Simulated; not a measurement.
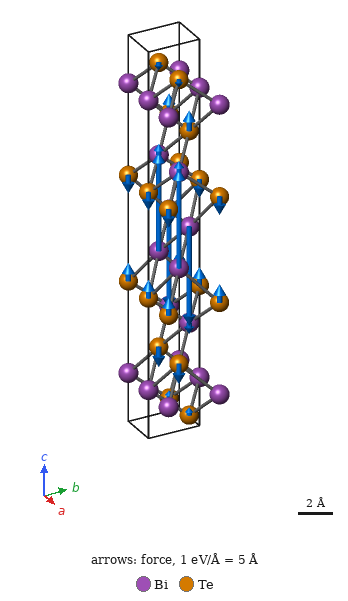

Starting geometry of a crystal of BiTe (built on the database_164 type) (coarse preliminary run) with the computed forces as blue arrows. A ball-and-stick model of the cell of the calculation, repeated 2 × 1 × 1 with one cell outlined, seen slightly off an axis.

Case: structure reported for this formula (P-3m1, No. 164).

These are results of DFT PBE, scalar-relativistic, plane waves, PAW, not measurements. Set-up: plane-wave cutoff 420 eV; k-point mesh 6 × 6 × 1; occupations gaussian; smearing width 0.1 eV; no spin polarisation; cell and atoms relaxed; force threshold 0.04 eV/Å; at most 70 steps.

### Is this structure relaxed? If not, where do the atoms go?

It isn't relaxed: the largest force vector, on Bi atoms, is 1.24 eV/Å. The final displacements follow the starting forces only in part (cosine between the two patterns 0.77). Over 4 accepted moves (5 points after the start) the energy falls by 0.331 eV per cell of the calculation. Largest force component: 1.2 eV/Å at the start, 0.021 eV/Å at the end. Pressure: 1.58 GPa at the start and 0.02 GPa at the end. The SCF was repeated once at an unchanged geometry on a basis and grid sized afresh for the cell, which shifted the energy by 3.7 meV per cell of the calculation at most. The largest moves relative to the cell, 0.17 Å, are those of Bi atoms. Largest moves by element: Bi 0.17 Å, Te 0.12 Å. The drawn cell changes as follows: a = b 4.422 → 4.492 Å (+1.6 %), c 24.050 → 24.636 Å (+2.4 %); the volume changes by +5.7 %. Some distances before and after: Bi–Te 3.445 → 3.671 Å, Bi–Bi 3.217 → 3.081 Å, Bi–Te 3.213 → 3.282 Å, Bi–Te 3.070 → 3.110 Å. Among the angles between lasting bonds that change: Bi–Bi–Bi 86.8° → 93.6°. The space group stays P-3m1 (No. 164).

Time and hardware: the PBE cell relaxation behind this (12 atoms in its input) needed 41 s on 4 threads of Arm Neoverse V1, with a peak memory of 1.4 GiB. Launch command: `dft run input.yaml --threads 4 --pin off --max-ram 10240MiB --backend cpu --events-out ev --progress --plain --runs-dir out`. The host was shared with other jobs. The program was a development build.
